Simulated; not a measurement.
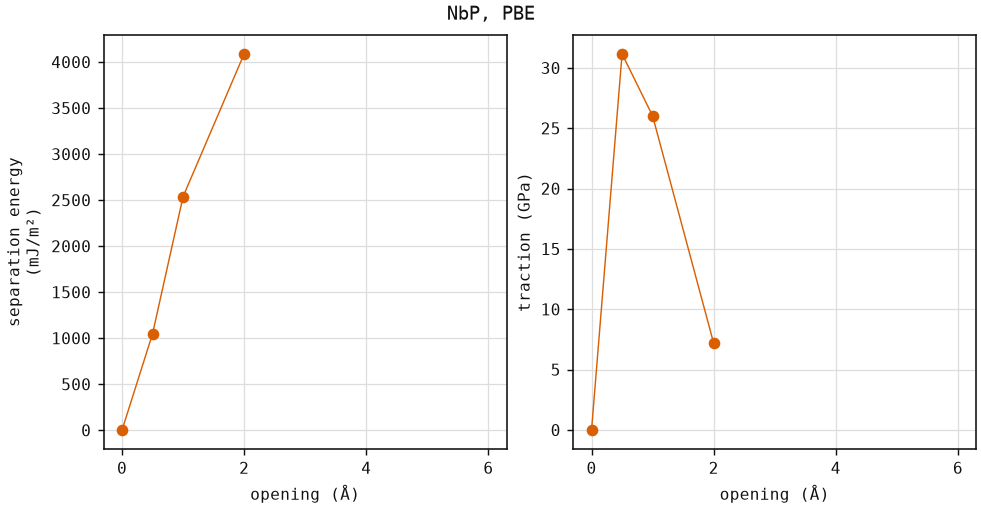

The picture above shows the separation energy and traction against opening for NbP, space group I4_1md (No. 109).

Structure:
```yaml
crystal:
  lattice:
    - [-3.34705, 0.00000, 0.00000]
    - [0.00000, -3.34705, 0.00000]
    - [0.00000, 0.00000, 11.42796]
  atoms:
    - { symbol: Nb, position: [0.00000, 0.00000, 0.58373] }
    - { symbol: Nb, position: [0.50000, 0.50000, 0.08373] }
    - { symbol: Nb, position: [0.50000, 0.00000, 0.33373] }
    - { symbol: Nb, position: [0.00000, 0.50000, 0.83373] }
    - { symbol: P, position: [0.50000, 0.50000, 0.66629] }
    - { symbol: P, position: [0.00000, 0.00000, 0.16629] }
    - { symbol: P, position: [0.00000, 0.50000, 0.41629] }
    - { symbol: P, position: [0.50000, 0.00000, 0.91629] }
```

How it was computed, with an electronic-structure code: rigid opening of a crystal across a plane by lengthening cell vector c along the normal, one cut a cell, unrelaxed, by plane-wave density functional theory with PAW datasets, free energies less that of the undisturbed cell; scalar-relativistic. Level: PBE, no spin polarisation.

```csv
setting,value
wave cutoff,420 eV
k mesh,14×14×4
occupations,Gaussian
smearing width,0.15 eV
k shift,"(0, 0, 0) (mesh steps)"
start,relaxed
height of the cut,0 (fraction of cell vector c)
```

The points at opening 3.0 Å and 6.0 Å are left out of the plot. What values does the calculation give there?

```
opening (Å)  separation energy (mJ/m²)  traction (GPa)
        3.0                     4441.9            1.32
        6.0                     4528.8            0.05
```

Time and hardware: 6 of the runs behind this (PBE single point; inputs of 8 atoms) needed 33 to 66 s of wall time each (median 52 s), on 2 threads of Arm Neoverse V2. Launch command: `dft run input.yaml --threads 2 --pin off --max-ram 5120MiB --backend cpu --events-out ev --progress --plain --runs-dir out`. The hosts were shared with other jobs. The program was a development build.
